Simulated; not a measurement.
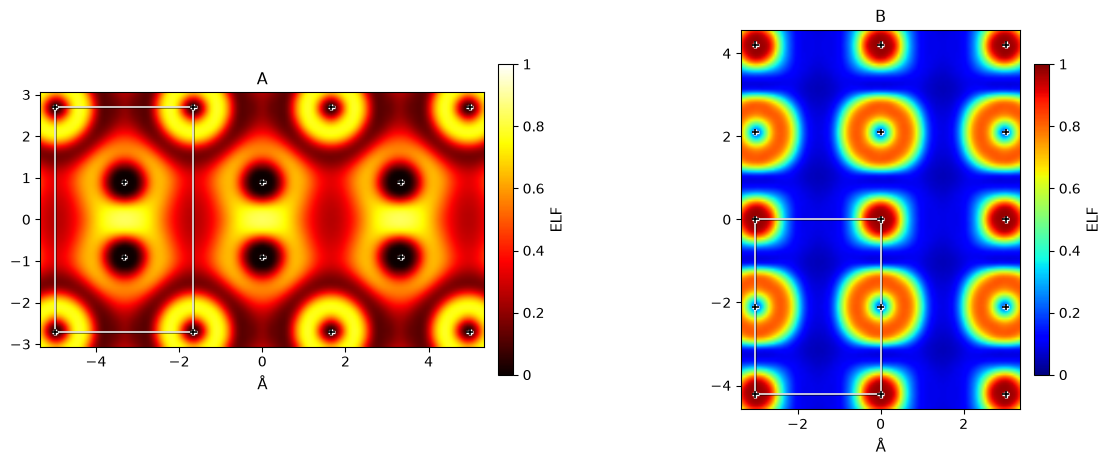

The electron localisation function of 2 systems, each on a plane through atoms (crosses mark nuclei in the plane).

These are results of DFT PBEsol, scalar-relativistic, plane waves, PAW, not measurements.

System 1: NbB₂, the (110) plane of the conventional cell. Space group P6/mmm; changed on purpose from its base cell (volume × 1.03, shape and atoms relaxed); computed pressure about −8 GPa in this cell; computed without spin polarisation.

System 2: CoO, the (100) plane of the conventional cell. Space group I4/mmm; computed pressure about −9 GPa in this cell; spin-polarised.

**Match each panel to its system.**

Panel A is system 1, NbB₂: the plane holds Nb and B. B–B (1.80 Å): the ELF peaks at about 0.85 between the atoms. Panel B is system 2, CoO: the plane holds Co and O. Co–O (2.11 Å): the ELF peaks at about 0.80 in the valence shell of O, 0.6 Å from its nucleus, and is about 0.15 at the midpoint (no localised pair shows between them).

Wall-clock times: PBEsol fixed-volume relaxation (3 atoms), 22 s on one thread of Arm Neoverse V1; PBEsol single point (2 atoms), 25 s on one thread of Intel Xeon 6975P-C (Granite Rapids). This isn't a like-for-like benchmark. The hosts were shared, so the times are rough. The program was a development build.
